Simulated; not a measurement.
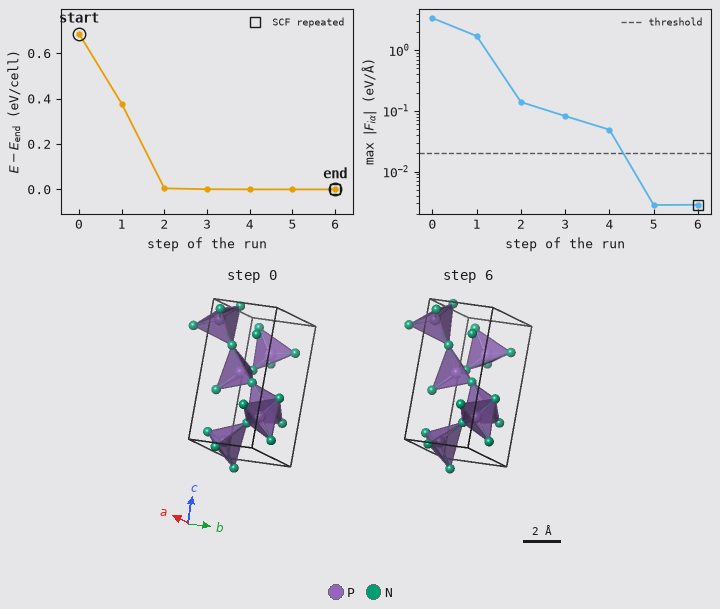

First and last geometry of a relaxation of crystalline P3N5 (set up in Cc), with the history of the run. A polyhedral model of the cell of the calculation (origin shifted), seen from a free direction.

Method: DFT, PBE, plane-wave PAW, default files, scalar-relativistic, frozen cores. (plane-wave cutoff 420 eV; k-point mesh 6 × 6 × 4; occupations fermi dirac; smearing width 0.02 eV; no spin polarisation; potentials kind: paw, frozen_core: stored; atoms relaxed in a fixed cell; force threshold 0.02 eV/Å; at most 60 steps)

**What do the curves and the structures tell?**

It converged. After 5 accepted moves (6 points after the start) the energy has fallen by 0.686 eV per cell of the calculation. The largest force component goes from 3.4 to 0.0028 eV/Å. 1 step only repeated the SCF at the same geometry. The largest moves, 0.22 Å, are those of N atoms. By element the largest moves are N 0.22 Å, P 0.03 Å. The cell doesn't change. Near-neighbour distances that change, for instance: N–P 1.600 → 1.553 Å, N–P 1.507 → 1.548 Å, N–P 1.639 → 1.672 Å, N–P 1.745 → 1.715 Å. Among the angles between lasting bonds that change: P–N–P 143.2° → 134.8°, N–P–N 107.3° → 113.2°, N–P–N 110.5° → 116.1°. The space group stays Cc (No. 9).

The run behind this (16 atoms in its input) needed 2.8 min of wall time on one thread of Intel Xeon Platinum 8375C (Ice Lake), with a peak memory of 0.78 GiB. Command: `dft run input.yaml --threads 1 --pin off --max-ram 3072MiB --backend cpu --events-out ev --progress --plain --runs-dir out`. The host was shared, and the program was a development build.
